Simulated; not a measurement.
Input file:

```
crystal:
  lattice:
    - [3.4551265418, 0.0, 0.0]
    - [-1.7275632709, 2.9922273585, 0.0]
    - [0.0, 0.0, 6.2696063115]
  atoms:
    - { symbol: V, position: [0.0, 0.0, 0.0] }
    - { symbol: S, position: [0.6666666667, 0.3333333333, 0.76062333] }
    - { symbol: S, position: [0.3333333333, 0.6666666667, 0.23937667] }
kpoints:
  mp_grid: { grid: [9, 9, 5] }
scf:
  occupations: { method: fermi_dirac, width: 0.05 }
  lower_state_search: "off"
hamiltonian:
  xc: pbe
  pseudopotentials: { kind: paw }
output:
  forces: true
  stress: true
  eigenvalues: true
  write_density: true
  write_potential: true
  elf: true
  volumetric_format: npy
```

Launched as:

```sh
dft run input.yaml --threads 2 --pin off --max-ram 6144MiB --backend cpu --events-out ev --progress --plain --runs-dir out
```

Below, planes, directions and counts refer to the conventional cell (a = 3.46 Å, b = 3.46 Å, c = 6.27 Å, α = 90.00°, β = 90.00°, γ = 120.00°).

Space group P-3m1; a cell that goes back to a database of computed crystals (as listed there, or changed since), not necessarily the ambient phase; not relaxed (largest force 1.5 eV/Å); computed pressure about −13 GPa in this cell; computed without spin polarisation.

Method: DFT, PBE, PAW with the program's default frozen-core files, scalar-relativistic.

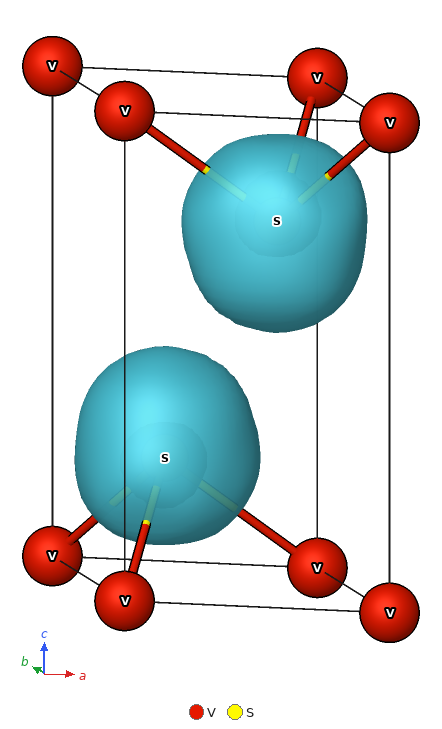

VS₂. Isosurface of the electron localisation function at 0.7 (cyan), seen slightly off an axis. Core shells and regions of very low density are left out. Sticks mark near contacts.

Question: What do the ELF domains correspond to?

Answer: The surface consists of two regions wrapped around S (the valence shell of each), counted in one cell of 3 atoms. Regions shared between cells count once. Profiles from the grid: V–S (2.50 Å): the ELF peaks at about 0.85 in the valence shell of S, 0.8 Å from its nucleus, and is about 0.55 at the midpoint.

Time and hardware: the run behind this (3 atoms in its input) needed 2.6 s on 2 threads of Arm Neoverse V1, with a peak memory of 0.35 GiB. The host was shared with other jobs. The program was a development build.
